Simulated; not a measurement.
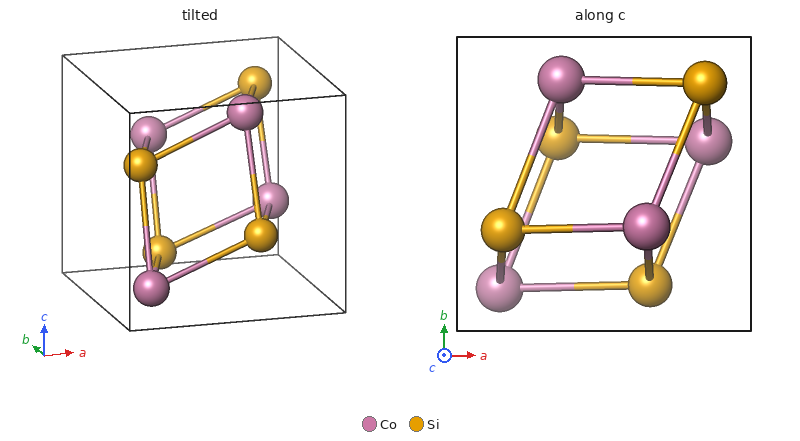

A ball-and-stick picture of a crystal structure, seen slightly off an axis and along the c axis. The frame is the conventional unit cell; atoms at its boundary are shown with their periodic copies. Cell: a = 4.43 Å, b = 4.43 Å, c = 4.43 Å, α = 90.00°, β = 90.00°, γ = 90.00°.

Source of the structure: a structure as deposited in the Crystallography Open Database. Earlier steps of the study may have refined or changed the cell and positions. It went into a calculation with the program.

### What is this?

Chemical formula CoSi. It is primitive cubic, space group P2_13 (No. 198). The cell holds 8 atoms (4 Co, 4 Si), Z = 4. Each Co has seven Si at about 2.3 to 2.4 Å. Si is coordinated by seven Co at about 2.3 to 2.4 Å. Some metal-metal contacts may not be counted. The bonds build a three-dimensional framework.

Run with DFT PBE, scalar-relativistic, plane waves, PAW and these settings: plane waves to 420 eV, Brillouin-zone sampling on an 8×8×8 mesh, Gaussian smearing of 0.1 eV, no spin polarisation (a spin-restricted run, not always the ground state).

### Is it conducting or gapped at this level?

No gap: in this calculation bands cross the Fermi level.

### State the Bader charges by element.

Co -0.41 e; Si +0.41 e.

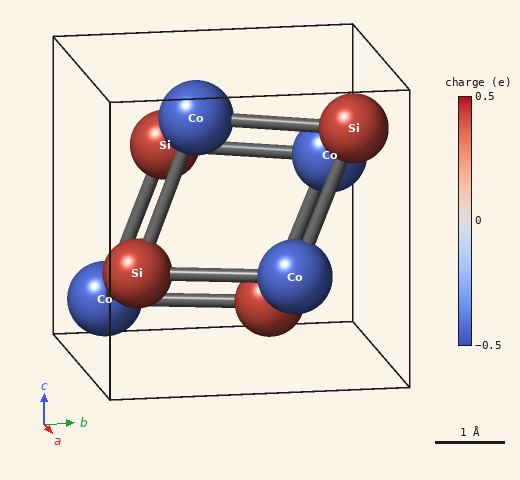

The atoms coloured by those charges. The run's cell of 8 atoms is drawn.

### Does the calculation find this structure at rest?

Yes. All forces vanish to within 0.01 eV/Å. The pressure is 0.0 GPa, close to zero.

Time and hardware: a run of the PBE single point behind this (8 atoms in its input) needed 2.3 min (wall time) on 2 threads of Arm Neoverse V1, with a peak memory of 0.64 GiB. Command: `dft run input.yaml --threads 2 --pin off --max-ram 5120MiB --backend cpu --events-out ev --progress --plain --runs-dir out`. The host was shared, so the time is rough. The program was a development build.
